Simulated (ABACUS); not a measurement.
# NbRu3: 7 runs along one coordinate

System: NbRu3 (4 atoms in the cell).
Method: Kohn-Sham DFT of a periodic cell, PBE, PseudoDojo NC SR 0.4.1 PBE standard, no spin polarisation (ABACUS 3.10.1).

The 7 runs differ only in the geometry, by an even scaling of the cell at fixed fractional positions. The structure derives from a Materials Project entry.

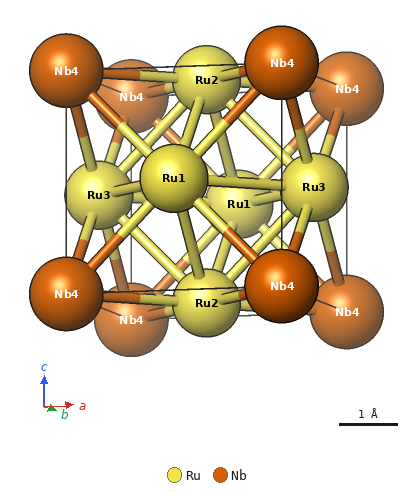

Figure 1. The structure of run 4 (ball-and-stick view of the cell of the calculation, seen at an oblique angle; atoms are numbered from 1 in the order of the input).

### Input file of run 4
```
INPUT_PARAMETERS
suffix              NbRu3
calculation         scf
basis_type          pw
pseudo_dir          ./
symmetry            1
dft_functional      pbe
ecutwfc             84
pseudo_rcut         10
nspin               1
nbands              38
ks_solver           dav
smearing_method     fd
smearing_sigma      0.00367493
scf_thr             1e-08
scf_nmax            100
mixing_type         broyden
mixing_beta         0.7
cal_force           1
cal_stress          1
kpar                4
```

### File STRU of run 4
```
ATOMIC_SPECIES
Ru 101.0700 Ru.upf
Nb 92.9064 Nb.upf

LATTICE_CONSTANT
1.8897261246

LATTICE_VECTORS
3.8851109900 0.0000000000 0.0000000000
0.0000000000 3.8851109900 0.0000000000
0.0000000000 0.0000000000 3.8851109900

ATOMIC_POSITIONS
Direct

Ru
0.0
3
0.5000000000 0.0000000000 0.5000000000 1 1 1
0.5000000000 0.5000000000 0.0000000000 1 1 1
0.0000000000 0.5000000000 0.5000000000 1 1 1

Nb
0.0
1
0.0000000000 0.0000000000 0.0000000000 1 1 1
```

### File KPT of run 4
```
K_POINTS
0
Gamma
7 7 7 0 0 0
```

Command:
```bash
OMP_NUM_THREADS=1 mpirun -np 4 abacus > log
```

Run 6 differs from it as follows:
```diff
-3.8851109900 0.0000000000 0.0000000000
-0.0000000000 3.8851109900 0.0000000000
-0.0000000000 0.0000000000 3.8851109900
+3.9362367344 0.0000000000 0.0000000000
+0.0000000000 3.9362367344 0.0000000000
+0.0000000000 0.0000000000 3.9362367344
```

### Results, with one run withheld

| run | volume per atom (Å³) | free energy per atom, from the lowest run given (meV) | pressure (GPa) |
| --- | --- | --- | --- |
| 1 | 13.781 | 63.76 | 21.98 |
| 2 | 14.074 | 30.26 | 14.67 |
| 3 | 14.367 | 9.45 | 8.12 |
| 4 | 14.661 | 0.00 | 2.24 |
| 5 | 14.954 | 0.73 | −3.02 |
| 6 | 15.247 | ? | ? |
| 7 | 15.540 | 28.59 | −11.95 |

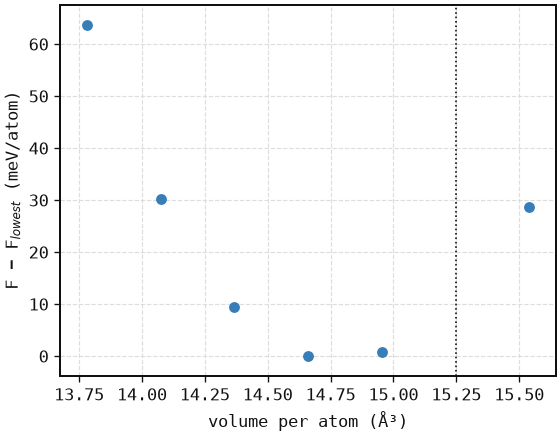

Figure 2. Free energy per atom of the runs given; the dotted line marks run 6.

Fit the runs given and predict run 6.

A cubic polynomial in V^(−2/3) (the Birch–Murnaghan form), fitted to the 6 runs given, misses them by at most 0.01 meV per atom. With x = V^(−2/3) − 0.16783 Å⁻², it reads F = 2.4551 + 3672 x + 1.0167e+06 x² + 1.7093e+06 x³ (meV per atom). At run 6 it gives 10.59 meV per atom, and the run itself gives 10.59. The slope of the fit gives a pressure −dF/dV of −7.70 GPa there, and the run prints −7.73 GPa. The fit has its minimum at 14.783 Å³ per atom, where V d²F/dV² gives 267 GPa: the bulk modulus at this level, since symmetry fixes the shape and the positions.

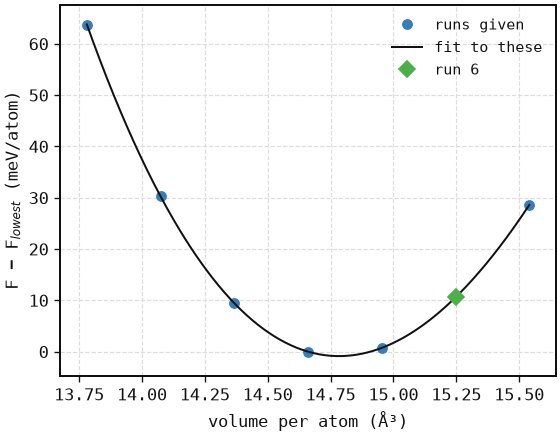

Figure 3. The fit and the withheld run.

### Some lines of the output (run 6)
```
[...]
 E_Fermi        1.5972744221         21.7320334108
 E_Fermi        1.5048212474         20.4741434364
 E_Fermi        1.5488406164         21.0730576764
 E_Fermi        1.5324744913         20.8503851214
 E_Fermi        1.5288262693         20.8007485148
 E_Fermi        1.5293750570         20.8082151545
 E_Fermi        1.5296250468         20.8116164404
 E_Fermi        1.5295958148         20.8112187183
 E_KS(sigma->0) -731.0960873735      -9947.0725737855
 E_Fermi        1.5295703118         20.8108717319
 final etot is -9947.0893458 eV
 EFERMI = 20.810871732 eV
 TOTAL-PRESSURE: -77.341811 KBAR
 !FINAL_ETOT_IS -9947.0893457972979377 eV
```

Run times: 7 timed runs behind this (PBE equation of state; inputs of 4 atoms) took 17 to 24 s of wall time each (median 21 s), on 4 MPI ranks of AMD EPYC 7R43 (Zen 3). The hosts were shared with other jobs.
